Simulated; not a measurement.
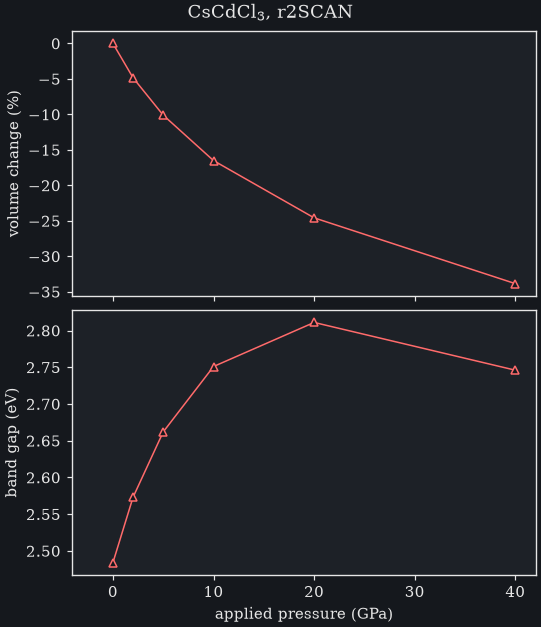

Plotted: volume change and band gap against applied pressure for CsCdCl₃, space group Pm-3m (No. 221).

Cell as given: a = 5.257 Å, b = 5.257 Å, c = 5.257 Å, α = 90.00°, β = 90.00°, γ = 90.00°; 5 atoms.

How it was computed, with an electronic-structure code: volume, enthalpy and cell of a crystal along a series of hydrostatic pressures at zero temperature, keeping its symmetry; changes are against the given cell; the k mesh follows the cell and the gap; plane waves with PAW datasets, Γ-centred k mesh. Level: r2SCAN, no spin polarisation.

| setting | value |
| --- | --- |
| wave cutoff | 500 eV |
| occupations | Gaussian |
| k mesh at zero pressure | 6×6×6 |
| smearing width at zero pressure | 0.02 eV |

The point at applied pressure −2 GPa is left out of the plot. What does the calculation give there?

```tsv
applied pressure (GPa)	volume change (%)	band gap (eV)
-2	6.70	2.352
```

Cost: 7 timed runs behind this (inputs of 5 atoms) took 33 to 52 s of wall time each (median 41 s), on one thread of Arm Neoverse V1. Of these: r2SCAN cell relaxation, 33 s. The hosts were shared with other jobs. The program was a development build.
